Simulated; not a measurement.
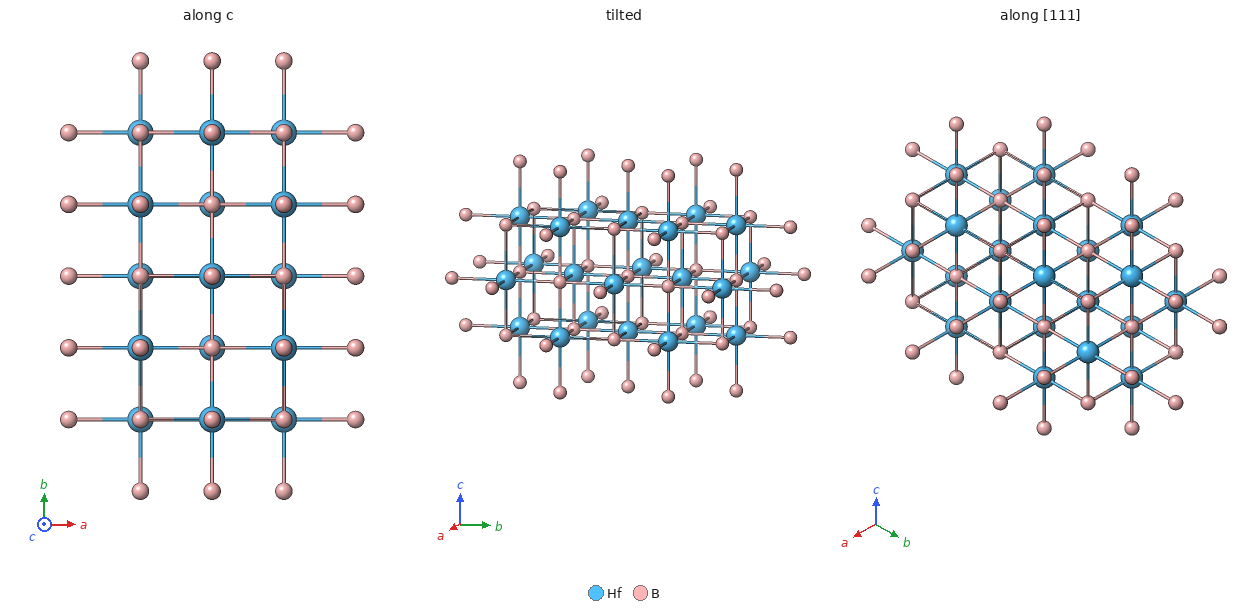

Shown here is a ball-and-stick view of the crystal, taken along the c axis, slightly off an axis and along [111]. The drawing covers 1×2×1 cells, and the solid lines enclose one conventional unit cell. Some neighbours outside the box are added. Cell: a = 4.809 Å, b = 4.809 Å, c = 4.809 Å, α = 90.00°, β = 90.00°, γ = 90.00°.

Describe the crystal.

- Chemical formula HfB.
- The symmetry is that of Fm-3m (No. 225), on a face-centred cubic lattice.
- This arrangement goes by the name rock salt (NaCl type).
- Cell content 4 Hf, 4 B; Z = 4.
- Each Hf has six B in an octahedral arrangement at about 2.4 Å. The B atoms are each bonded to six Hf in an octahedral arrangement at about 2.4 Å. Some metal-metal contacts may not be counted.
- The bonds build a three-dimensional framework.

Starting structure: a structure as deposited in the Crystallography Open Database. It was relaxed with DFT PBE, scalar-relativistic, plane waves, PAW under a constraint or pressure on the cell, so some stress remains.

Timing: the PBE cell relaxation behind this (2 atoms in its input) needed 27 s on one thread of Arm Neoverse V1, with a peak memory of 0.38 GiB. Launch command: `dft run input.yaml --threads 1 --pin off --max-ram 3072MiB --backend cpu --events-out ev --progress --plain --runs-dir out`. The host was shared, so the time is rough. The program was a development build.
